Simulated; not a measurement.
```
CELL_PARAMETERS angstrom
3.49988 0.00000 0.00000
-1.74994 3.03098 0.00000
0.00000 0.00000 32.39437
ATOMIC_POSITIONS crystal
Te 0.66667 0.33333 0.23152
W 0.33333 0.66667 0.28788
Te 0.66667 0.33333 0.34423
Te 0.33333 0.66667 0.44365
W 0.66667 0.33333 0.50000
Te 0.33333 0.66667 0.55635
Te 0.66667 0.33333 0.65577
W 0.33333 0.66667 0.71212
Te 0.66667 0.33333 0.76848
```

Computed with DFT PBE+D3(BJ), scalar-relativistic, plane waves, PAW.

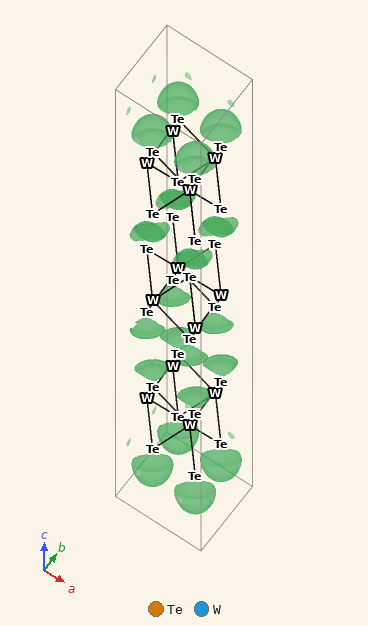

Te2W (slab). Isosurface of the electron localisation function at 0.7 (green), seen at an oblique angle. Core shells and regions of very low density are left out. Sticks mark near contacts.

In a PAW calculation such maps are meaningful between the atoms, not at the nuclei.

**Where are the electrons localised?**

The ELF exceeds this value in six lobes on Te, pointing away from the bonds (lone pairs), counted in one cell of 9 atoms. Counts are for one cell; the picture repeats the cell along the surface. Along the contacts the grid gives the following. Te–W (2.72 Å): the ELF is about 0.60 at the midpoint.

Timing: the PBE+D3(BJ) single point behind this (9 atoms in its input) took 56 s on one thread of Arm Neoverse V1, with a peak memory of 0.63 GiB. The command was `dft run input.yaml --threads 1 --pin off --max-ram 2560MiB --backend cpu --events-out ev --progress --plain --runs-dir out`. The host was shared, and the program was a development build.
